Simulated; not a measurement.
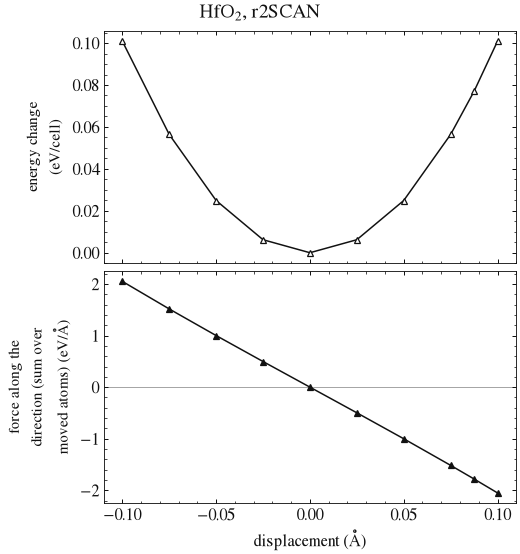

The figure shows the energy change and force along the direction (sum over moved atoms) against displacement for HfO₂, space group P4_2/nmc (No. 137).

Starting cell:
```
CELL_PARAMETERS angstrom
3.57682 0.00000 0.00000
0.00000 3.57682 0.00000
0.00000 0.00000 5.20267
ATOMIC_POSITIONS crystal
Hf 0.50000 0.50000 0.50000
Hf 0.00000 0.00000 0.00000
O 0.00000 0.50000 0.69616
O 0.50000 0.00000 0.80384
O 0.50000 0.00000 0.30384
O 0.00000 0.50000 0.19616
```

Method: all atoms of one element of a crystal moved along a line, all else fixed, by plane-wave density functional theory with PAW datasets, free energies less that of the undisturbed cell; scalar-relativistic. Level: r2SCAN, no spin polarisation.

- wave cutoff: 500 eV
- k mesh: 6×6×6
- occupations: Gaussian
- smearing width: 0.05 eV
- k shift: (0, 0, 0) (mesh steps)
- start: relaxed
- moved element: O
- direction: (0, −0.7493, 0.6623) (Cartesian unit vector)

The points at displacement −0.075, −0.025, 0.05 and 0.1 follow from computed ones by symmetry.

Does the undistorted structure sit at the bottom of the curve?

Answer. Yes: the energy rises on both sides of the starting structure, which is therefore a minimum along this path.

What does the force along the direction (sum over moved atoms) do across the range?

Answer. It falls from 2.05 eV/Å at displacement −0.1000 Å to −2.05 eV/Å at 0.1000 Å, and changes sign near 0.000 Å.

The computed values:

| displacement (Å) | energy change (eV/cell) | force along the direction (sum over moved atoms) (eV/Å) |
| --- | --- | --- |
| −0.1000 | 0.1009 | 2.05 |
| −0.0750 | 0.0564 | 1.52 |
| −0.0500 | 0.0249 | 1.00 |
| −0.0250 | 0.0062 | 0.50 |
| 0.0000 | 0.0000 | 0.00 |
| 0.0250 | 0.0062 | −0.50 |
| 0.0500 | 0.0249 | −1.00 |
| 0.0750 | 0.0564 | −1.52 |
| 0.0875 | 0.0770 | −1.78 |
| 0.1000 | 0.1009 | −2.05 |

Run times: 6 of the runs behind this (r2SCAN single point; inputs of 6 atoms) took 12 s to 2.1 min of wall time each (median 76 s), on 1 to 2 threads of Intel Xeon Platinum 8259CL (Skylake/Cascade Lake) or Intel Xeon at 2.5 GHz (Skylake/Cascade Lake). Launch command of the longest: `dft run input.yaml --threads 1 --pin off --max-ram 2560MiB --backend cpu --events-out ev --progress --plain --runs-dir out`. The hosts were shared, so the times are rough. The program was a development build.
